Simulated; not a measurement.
```
CELL_PARAMETERS angstrom
6.64491 0.00000 0.00000
0.00000 -6.64491 0.00000
-3.32245 3.32245 -9.02242
ATOMIC_POSITIONS crystal
Lu 0.00000 0.00000 0.00000
Hf 0.33305 0.33305 0.66610
Hf 0.66695 0.66695 0.33390
Hf 0.25000 0.75000 0.50000
Hf 0.58245 0.08245 0.16489
Hf 0.91755 0.41755 0.83511
Si 0.75000 0.25000 0.50000
Si 0.08311 0.58311 0.16621
Si 0.41689 0.91689 0.83379
Si 0.16729 0.16729 0.33459
Si 0.50000 0.50000 0.00000
Si 0.83271 0.83271 0.66541
O 0.88867 0.07976 0.77734
O 0.22784 0.41256 0.45568
O 0.56065 0.74362 0.12129
O 0.99552 0.30937 0.61874
O 0.32779 0.64402 0.28804
O 0.65677 0.97724 0.95448
O 0.62322 0.30937 0.61874
O 0.96025 0.64402 0.28804
O 0.29771 0.97724 0.95448
O 0.22784 0.04312 0.45568
O 0.56065 0.37768 0.12129
O 0.88867 0.69758 0.77734
O 0.58744 0.77216 0.54432
O 0.92024 0.11133 0.22266
O 0.25638 0.43935 0.87871
O 0.69063 0.00448 0.38126
O 0.02276 0.34323 0.04552
O 0.35598 0.67221 0.71196
O 0.69063 0.37678 0.38126
O 0.02276 0.70229 0.04552
O 0.35598 0.03975 0.71196
O 0.30242 0.11133 0.22266
O 0.62232 0.43935 0.87871
O 0.95688 0.77216 0.54432
```

Theory: DFT PBE, scalar-relativistic, plane waves, PAW.

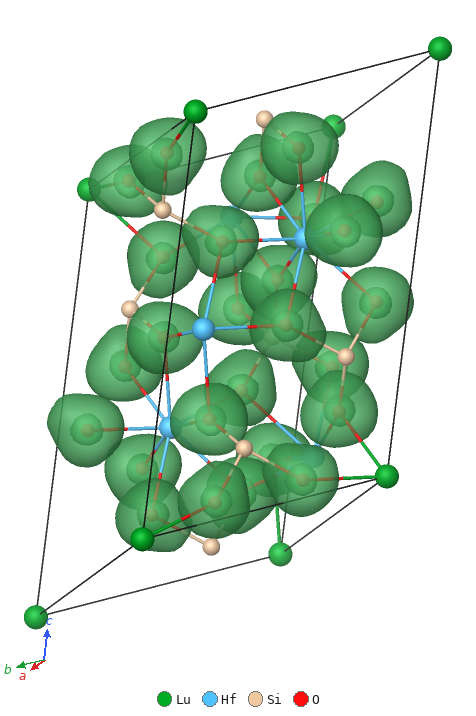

LuHf5Si6O24 (cell charge −1, with a compensating background) (cell with a defect). Isosurface of the electron localisation function at 0.7 (green), seen at an oblique angle. Core shells and regions of very low density are left out. Sticks mark near contacts.

Question: Identify the bonds, lone pairs and shells in this picture.

Answer: The ELF exceeds this value in 24 regions on O in which the atom's valence shell and bonds are merged, counted in one cell of 36 atoms. Any copies at cell faces, edges or corners count once. Profiles from the grid: Si–O (1.62 Å): the ELF peaks at about 0.85 between the atoms; a polar covalent bond. Hf–O (2.12 Å): the ELF peaks at about 0.85 in the valence shell of O, 0.6 Å from its nucleus, and drops to about 0.15 between the two atoms (no localised pair shows between them).

Question: Does the calculation give a band gap?

Answer: It is gapped, with a Kohn–Sham gap of 5.2 eV at the computed k-points (the band edges may lie off the mesh, which would make the gap smaller).

Cost: the PBE relaxation behind this (36 atoms in its input) needed 17 s of wall time on 8 threads of Arm Neoverse V2, with a peak memory of 1.7 GiB. Command: `dft run input.yaml --threads 8 --pin off --max-ram 16384MiB --backend cpu --events-out ev --progress --plain --runs-dir out`. The host was shared with other jobs. The program was a development build.
